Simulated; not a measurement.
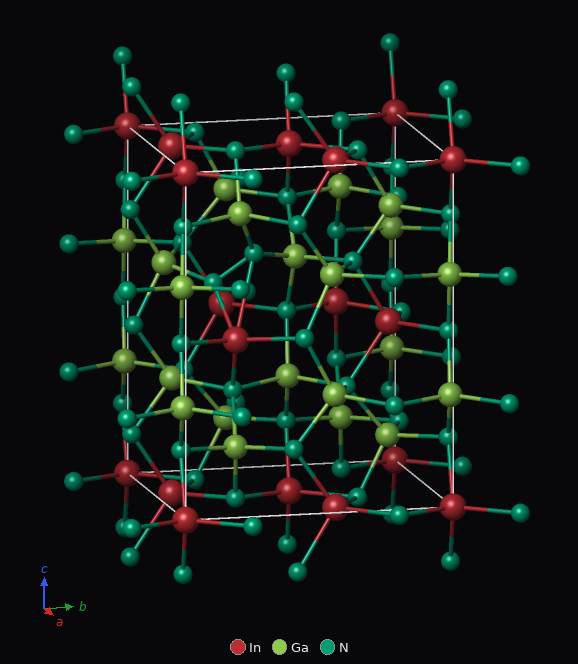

A ball-and-stick rendering, viewed slightly off an axis. The lines enclose the simulation cell; boundary atoms appear with their images. A few atoms beyond the faces are included.

The cell is given by a = 7.909 Å, b = 7.909 Å, c = 10.021 Å, α = 90.00°, β = 90.00°, γ = 93.92°.

The composition is In₈Ga₁₆N₂₅.

What does the coordination shell of Ga look like?

Answer. Each Ga has four N in a distorted tetrahedral arrangement at about 1.8 to 2.0 Å.

What kind of network do the bonds form?

Answer. The bonds build a three-dimensional framework.

The model was built from a structure listed in the Materials Project, repeated into a supercell with a point defect put in. The atoms were relaxed in a fixed cell with DFT PBE, scalar-relativistic, plane waves, PAW.

Run time: the PBE relaxation behind this (49 atoms in its input) took 3.2 min (wall time) on 4 threads of Intel Xeon 6975P-C (Granite Rapids), with a peak memory of 3.6 GiB. The host was shared, so the time is rough. The program was a development build.
